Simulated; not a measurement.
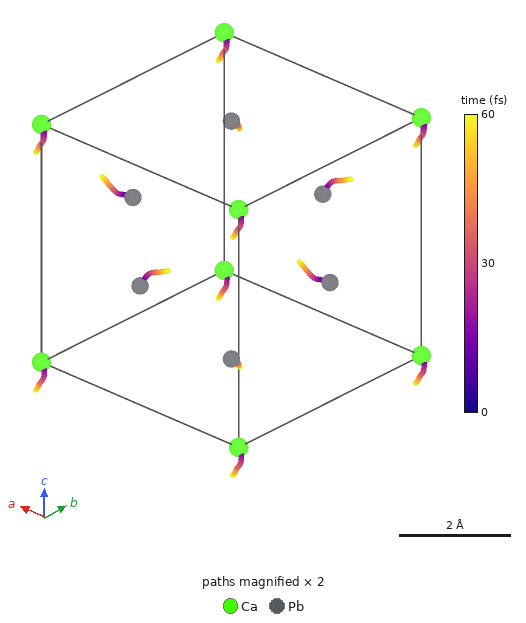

First-principles dynamics of a 4-atom cell of CaPb₃ (set up in Pm-3m), 60 fs long. Dots mark each atom's position at evenly spaced times, coloured by time; spheres stand at the starting positions. The excursions are magnified 2 times. Seen from a free direction in the simulation cell.

The calculation used DFT, PAW plane waves, PBEsol. Run with plane-wave cutoff 420 eV; k-point mesh 3 × 3 × 3; Gaussian smearing 0.1 eV; Langevin thermostat (NVT); set temperature 2000 K; time step 3 fs.

> What do the traces tell about the motion?

Root-mean-square distances from the starting positions over the second half, with the common drift of all atoms taken out: Pb 0.22 Å, Ca 0.21 Å. The run lasts only 60 fs, too short to tell vibration from diffusion. Over the second half the temperature averages 2398 K (spread ±441 K). The potential energy is still drifting at the end, so the run hasn't reached equilibrium. The potential energy in the second half lies on average 51.8 meV per atom above the first frame.

Limits of the set-up: the k-point mesh is coarse for a cell with partly filled bands.

Cost: 83 s on 2 threads of Arm Neoverse N1 (shared host), peak memory 0.39 GiB.
